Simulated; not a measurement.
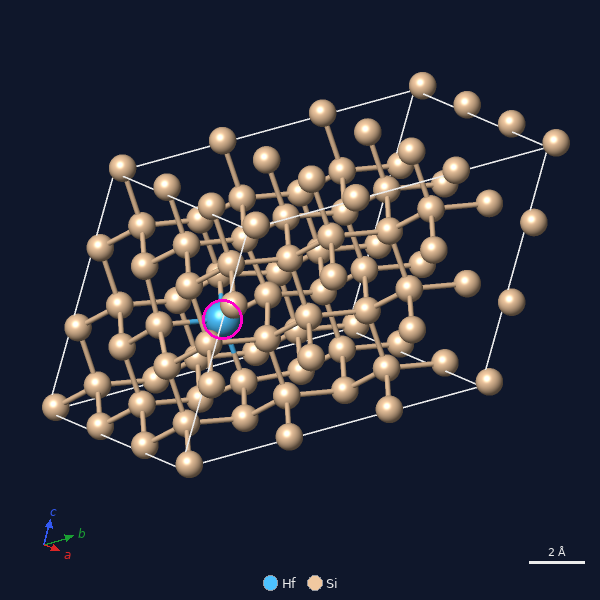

The image is a ball-and-stick drawing of a crystal, viewed slightly off an axis. One supercell is framed, with atoms on its boundary repeated. The host is Si, in a cell of 54 sites, and the cell carries a charge of -1. A ring marks the defect's site.

Question: Which defect is modelled here, and what are its neighbours?

Answer: Hafnium on a silicon site (a substitutional impurity). It is bonded to four Si in a tetrahedral arrangement at about 2.6 Å.

All computed values are from DFT PBE, scalar-relativistic, plane waves, PAW. Settings: plane waves to 420 eV, a 1×1×1 sampling of the Brillouin zone, Gaussian smearing of 0.01 eV, collinear spins.

Question: Does the defective cell carry a moment?

Answer: Yes, a net moment of 1.0 μB per cell in this solution.

The atoms were relaxed in the host's cell with DFT PBE, scalar-relativistic, plane waves, PAW.

The PBE relaxation behind this (54 atoms in its input) took 37 s of wall time on 4 threads of Intel Xeon Platinum 8259CL (Skylake/Cascade Lake), with a peak memory of 1.7 GiB. The machine was shared with other jobs. The program was a development build.
